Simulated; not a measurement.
**Single-point calculation of Ti8O (part 4 of 4)**

Continued. System: Ti8O (slab, 18 atoms in the cell). Method: DFT PBE, scalar-relativistic, plane waves, PAW, spin-polarised; cutoff 420 eV, 6×6×1 k-mesh, Gaussian smearing of 0.1 eV, collinear spins. The structure derives from an entry of the Crystallography Open Database.

Geometry of the input (Å; fractional positions):
```
5.8769  0.0000  0.0000
-2.9385  5.0896  0.0000
0.0000  0.0000  24.9046
Ti 0.3333  0.1667  0.1606
Ti 0.3333  0.6667  0.1606
Ti 0.8333  0.1667  0.1606
Ti 0.8333  0.6667  0.1606
Ti 0.1667  0.3333  0.2540
Ti 0.1667  0.8333  0.2540
Ti 0.6667  0.3333  0.2540
Ti 0.6667  0.8333  0.2540
Ti 0.3333  0.1667  0.3510
Ti 0.3333  0.6667  0.3510
Ti 0.8333  0.1667  0.3510
Ti 0.8333  0.6667  0.3510
Ti 0.1667  0.3333  0.4379
Ti 0.1667  0.8333  0.4379
Ti 0.6667  0.3333  0.4379
Ti 0.6667  0.8333  0.4379
O  0.3479  0.6959  0.4828
O  0.4854  0.9708  0.4828
```

Output, continued:
```
  k-point 12 ↓: bands = ["-54.1431", "-54.1226", "-54.0972", "-54.0712", "-53.9414", "-53.9216", "-53.9055", "-53.8854", "-53.8098", "-53.8039", "-53.7624", "-53.7468", "-53.7417", "-53.7359", "-53.7333", "-53.7172", "-30.9676", "-30.6878", "-30.6256", "-30.5629", "-30.5503", "-30.5412", "-30.4762", "-30.4437", "-30.3837", "-30.3682", "-30.3506", "-30.3439", "-30.3380", "-30.3258", "-30.3004", "-30.2837", "-30.2694", "-30.2389", "-30.2311", "-30.2058", "-30.1811", "-30.1364", "-30.1231", "-30.0997", "-30.0915", "-30.0817", "-30.0630", "-30.0582", "-30.0517", "-30.0404", "-30.0267", "-30.0197", "-30.0082", "-30.0056", "-29.9914", "-29.9834", "-29.9644", "-29.9615", "-29.9554", "-29.9419", "-29.9319", "-29.9211", "-29.8925", "-29.8894", "-29.8695", "-29.8607", "-29.8216", "-29.7916", "-22.5964", "-15.2558", "-7.1187", "-5.8494", "-5.5015", "-2.1831", "-1.6329", "-1.5791", "-0.7736", "-0.5694", "-0.0510", "0.0432", "0.5292", "0.5927", "0.9444", "1.0586", "1.0894", "1.1300", "1.2231", "1.3618", "1.4213", "1.5677", "1.6542", "1.7638", "1.8380", "1.9317", "2.0449", "2.0632", "2.1107", "2.1763", "2.2201", "2.2704", "2.3009", "2.3887", "2.5848", "2.6500", "2.7329", "2.8233", "2.8479", "2.8964", "2.9629", "3.0322", "3.0599", "3.1668", "3.2274", "3.2708", "3.3128", "3.3821", "3.4563", "3.5042", "3.5835", "3.5902", "3.6981", "3.7159", "3.7794", "3.8379", "4.0011", "4.1195", "4.1703", "4.2147"]
--- Löwdin populations: 18 sites ---
  site symbol       q [e]    m [muB]
     0     Ti     11.8340     0.9234
     1     Ti     11.8367     0.9290
     2     Ti     11.8340     0.9234
     3     Ti     11.8340     0.9225
     4     Ti     11.8580    -0.0934
     5     Ti     11.8607    -0.0849
     6     Ti     11.8663    -0.0796
     7     Ti     11.8607    -0.0849
     8     Ti     11.8428     0.0591
     9     Ti     11.8357     0.0772
    10     Ti     11.8428     0.0591
    11     Ti     11.8750     0.0718
    12     Ti     11.7610     0.0163
    13     Ti     11.6791    -0.0243
    14     Ti     11.7573     0.0383
    15     Ti     11.6791    -0.0243
    16      O      6.3455     0.0030
    17      O      6.3336     0.0043
  spilling = 0.011096 (of n_electrons = 204.000000)
```

File populations.tsv:
```
# site	symbol	l	j	q_up	q_dn
# orbitals = lowdin
# n_electrons = 204.000000
# spilling = 0.011096
0	Ti	0_3S	-	0.973406	0.972833
0	Ti	0_4S	-	0.541589	0.429236
0	Ti	1_3P	-	2.996019	2.992794
0	Ti	2_3D	-	1.867727	1.060434
1	Ti	0_3S	-	0.973439	0.972855
1	Ti	0_4S	-	0.541758	0.431675
1	Ti	1_3P	-	2.995997	2.992806
1	Ti	2_3D	-	1.871686	1.056515
2	Ti	0_3S	-	0.973406	0.972833
2	Ti	0_4S	-	0.541589	0.429236
2	Ti	1_3P	-	2.996019	2.992794
2	Ti	2_3D	-	1.867727	1.060434
3	Ti	0_3S	-	0.973391	0.972823
3	Ti	0_4S	-	0.540900	0.428568
3	Ti	1_3P	-	2.995999	2.992803
3	Ti	2_3D	-	1.867942	1.061566
4	Ti	0_3S	-	0.965725	0.964638
4	Ti	0_4S	-	0.474963	0.469388
4	Ti	1_3P	-	2.994956	2.994837
4	Ti	2_3D	-	1.446693	1.546829
5	Ti	0_3S	-	0.965679	0.964612
5	Ti	0_4S	-	0.475966	0.469932
5	Ti	1_3P	-	2.994904	2.994735
5	Ti	2_3D	-	1.451367	1.543548
6	Ti	0_3S	-	0.965719	0.964617
6	Ti	0_4S	-	0.476796	0.470475
6	Ti	1_3P	-	2.994891	2.994709
6	Ti	2_3D	-	1.455935	1.543144
7	Ti	0_3S	-	0.965679	0.964612
7	Ti	0_4S	-	0.475966	0.469932
7	Ti	1_3P	-	2.994904	2.994735
7	Ti	2_3D	-	1.451367	1.543548
8	Ti	0_3S	-	0.961779	0.961611
8	Ti	0_4S	-	0.468270	0.463484
8	Ti	1_3P	-	2.994313	2.994156
8	Ti	2_3D	-	1.526604	1.472575
9	Ti	0_3S	-	0.962199	0.962027
9	Ti	0_4S	-	0.465453	0.460261
9	Ti	1_3P	-	2.994490	2.994372
9	Ti	2_3D	-	1.534319	1.462624
10	Ti	0_3S	-	0.961779	0.961611
10	Ti	0_4S	-	0.468270	0.463484
10	Ti	1_3P	-	2.994313	2.994156
10	Ti	2_3D	-	1.526604	1.472575
11	Ti	0_3S	-	0.960928	0.960804
11	Ti	0_4S	-	0.471008	0.466072
11	Ti	1_3P	-	2.993685	2.993449
11	Ti	2_3D	-	1.547815	1.481284
12	Ti	0_3S	-	0.968395	0.968243
12	Ti	0_4S	-	0.439619	0.438497
12	Ti	1_3P	-	2.992673	2.992642
12	Ti	2_3D	-	1.487947	1.472955
13	Ti	0_3S	-	0.965813	0.965624
13	Ti	0_4S	-	0.406743	0.408140
13	Ti	1_3P	-	2.994569	2.994520
13	Ti	2_3D	-	1.460281	1.483385
14	Ti	0_3S	-	0.968415	0.968250
14	Ti	0_4S	-	0.443531	0.442526
14	Ti	1_3P	-	2.992904	2.992868
14	Ti	2_3D	-	1.492968	1.455842
15	Ti	0_3S	-	0.965813	0.965624
15	Ti	0_4S	-	0.406743	0.408140
15	Ti	1_3P	-	2.994569	2.994520
15	Ti	2_3D	-	1.460281	1.483385
16	O	0_2S	-	0.881097	0.880196
16	O	1_2P	-	2.293165	2.291047
17	O	0_2S	-	0.879914	0.878516
17	O	1_2P	-	2.289003	2.286148
```

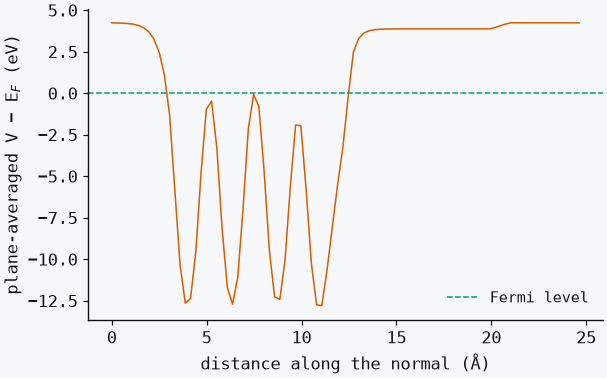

**Figure 1.** Plane average of the electrostatic potential energy of an electron across the cell, from the Fermi level. The vacuum level lies 3.87 eV above the Fermi level on the upper side and 4.23 eV on the lower.

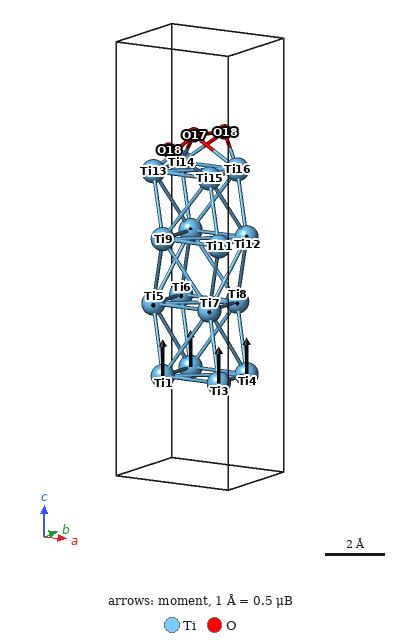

**Figure 2.** Magnetic moments of the sites as black arrows (ball-and-stick view of the cell of the calculation, with the vacuum cut short, seen slightly off an axis; atoms are numbered from 1 in the order of the input); small moments hardly show. The run is collinear, so the axis drawn is arbitrary. Site moments: Ti1, Ti2, Ti3 (0.64 μB); Ti4 (0.63 μB); Ti5, Ti6, Ti8 (−0.08 μB); Ti7 (−0.07 μB); Ti10, Ti12 (0.05 μB). They are counted near the atoms and needn't add up to the moment of the cell.

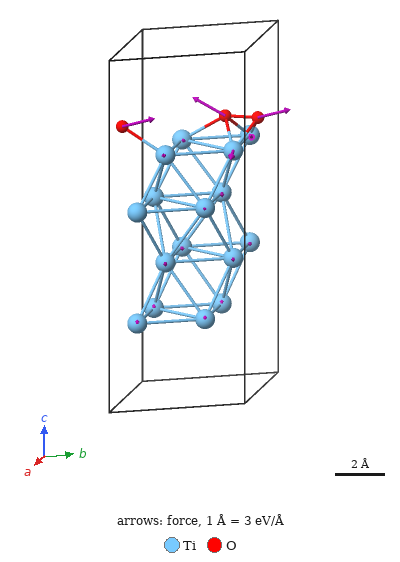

**Figure 3.** Forces on the atoms as pink arrows (ball-and-stick view of the cell of the calculation, with the vacuum cut short, seen slightly off an axis); the smallest are left out. The largest act on O17 (4.74 eV/Å); O18 (4.42 eV/Å); Ti14, Ti16 (1.77 eV/Å). Atoms are counted from 1 in the order of the input and aren't labelled in the picture. The geometry is not a stationary point of this energy.

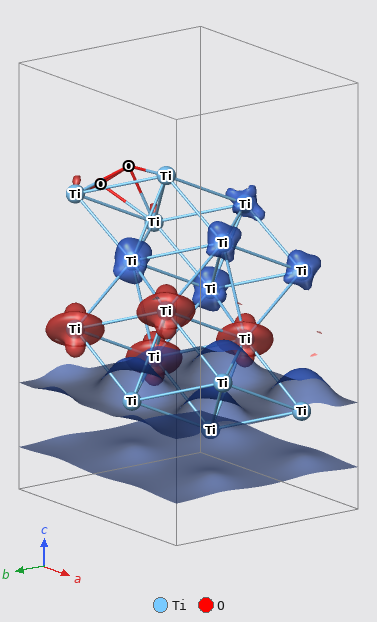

**Figure 4.** Isosurfaces of the spin density at +0.015 (blue) and −0.015 e/Å³ (red), seen at an oblique angle. Sticks mark near contacts. The cell of the calculation (18 atoms) carries 4.0 μB net. The plotted fields are those of the smooth pseudo-waves, so they aren't physical inside the PAW spheres.

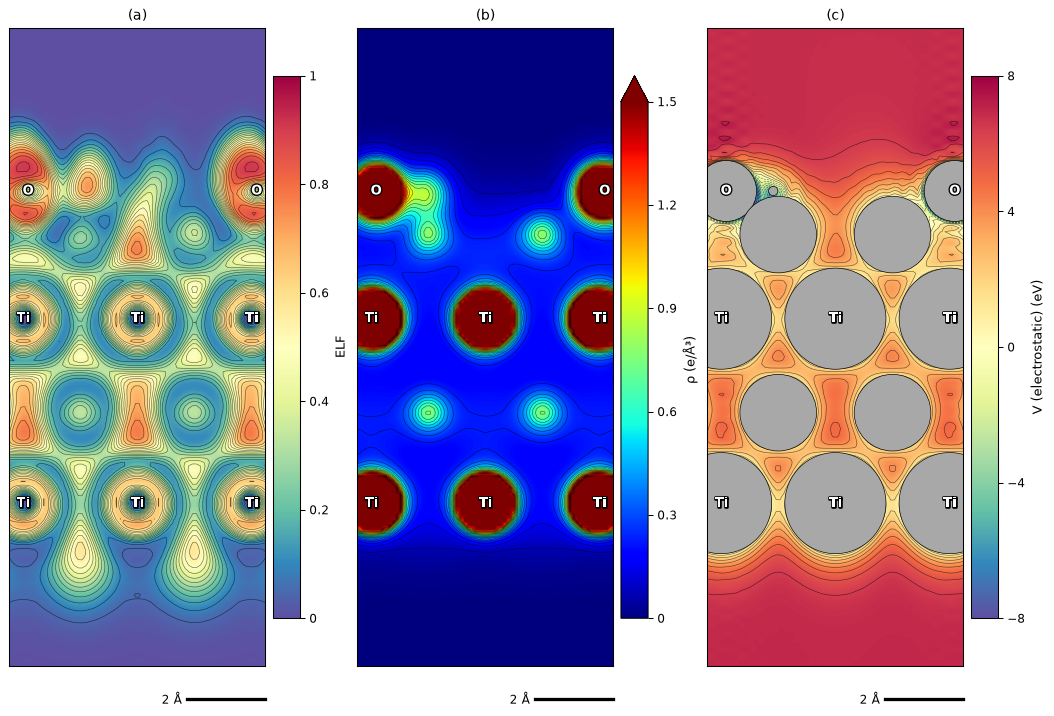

**Figure 5.** (a) electron localisation function; (b) valence electron density; (c) electrostatic potential (local pseudopotential plus Hartree) felt by an electron on the (100) plane of the calculation cell, a cut from vacuum to vacuum. Grey discs, where drawn, cover atomic cores. Atoms in the plane: Ti and O. Ti–Ti (2.94 Å): the density is about 0.19 e/Å³ at the midpoint; the ELF is about 0.25 at the midpoint (no localised pair between them). The density dies away to nearly zero in the vacuum. The strong features right at Ti lie inside the PAW spheres (semicore, d or f shells) and say nothing about bonding.

Summary:

| quantity | value |
| --- | --- |
| outcome | converged |
| electrons treated | 204 |
| free energy | −41121.8169 eV |
| work function, top face | 3.87 eV |
| work function, bottom face | 4.23 eV |
| Fermi energy | 2.830 eV |
| gap on the k-point mesh | none (metallic) |
| net moment of the cell | 3.96 μB |
| integrated absolute moment | 4.86 μB |
| work function (upper face) | 3.87 eV |
| largest force (length of the vector) | 4.744 eV/Å |
| hardware | 8 threads of Arm Neoverse N1, 98 GiB of memory available, shared host |
| wall time | 8.1 min (CPU time 61 min) |
| peak memory | 4.2 GiB |

Remarks:

Warnings of the run: the exchange-correlation potential is rough where the density is thin.
